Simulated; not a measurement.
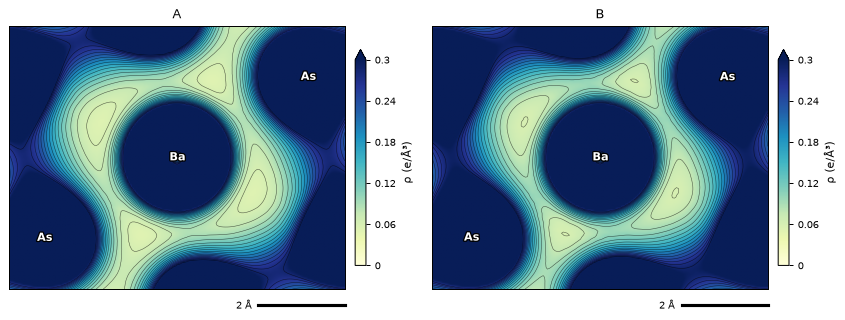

BaAs2Ru2. The valence charge density (pseudo) of two cells that differ in size and shape, on the (11̄0) plane of each (indices in the axes of the calculation cell), at one length scale and on one colour scale: A has 22.8 Å³ an atom and B 21.6.

Space group I4/mmm; a structure from a database of computed crystals, not necessarily the ambient phase; computed without spin polarisation.

The calculation used DFT PBEsol, scalar-relativistic, plane waves, PAW.

Core electrons are frozen (PAW), and the valence fields are smoothed inside the atomic spheres.

The larger cell:

```cif
data_structure
_symmetry_space_group_name_H-M 'P 1'
_symmetry_Int_Tables_number 1
_cell_length_a 7.0790
_cell_length_b 7.0790
_cell_length_c 7.0790
_cell_angle_alpha 145.407
_cell_angle_beta 145.407
_cell_angle_gamma 49.728
_cell_volume 113.81
loop_
_atom_site_label
_atom_site_type_symbol
_atom_site_fract_x
_atom_site_fract_y
_atom_site_fract_z
_atom_site_occupancy
Ba1 Ba 0.00000 0.00000 0.00000 1
As1 As 0.65468 0.65468 0.00000 1
As2 As 0.34532 0.34532 0.00000 1
Ru1 Ru 0.75000 0.25000 0.50000 1
Ru2 Ru 0.25000 0.75000 0.50000 1
```

The smaller cell: a = 6.877 Å, b = 6.877 Å, c = 6.877 Å, α = 144.69°, β = 144.69°, γ = 50.79°.

Q: What changes from the larger cell to the smaller?

A: From the larger cell to the smaller, Ba–As goes from 3.58 to 3.50 Å, and the density at its midpoint from 0.09 to 0.1 e/Å³; the pressure goes from −6 to −3.0 GPa.

Wall time of the runs with 5 atoms in the input: PBEsol single point, 22 s; PBEsol fixed-volume relaxation, 73 s. They ran on 2 threads of virtual AMD Turin (Zen 5). Launch command: `dft run input.yaml --threads 2 --pin off --max-ram 5120MiB --backend cpu --events-out ev --progress --plain --runs-dir out`. The times give a sense of scale, and aren't a controlled comparison. The hosts were shared, and the program was a development build.
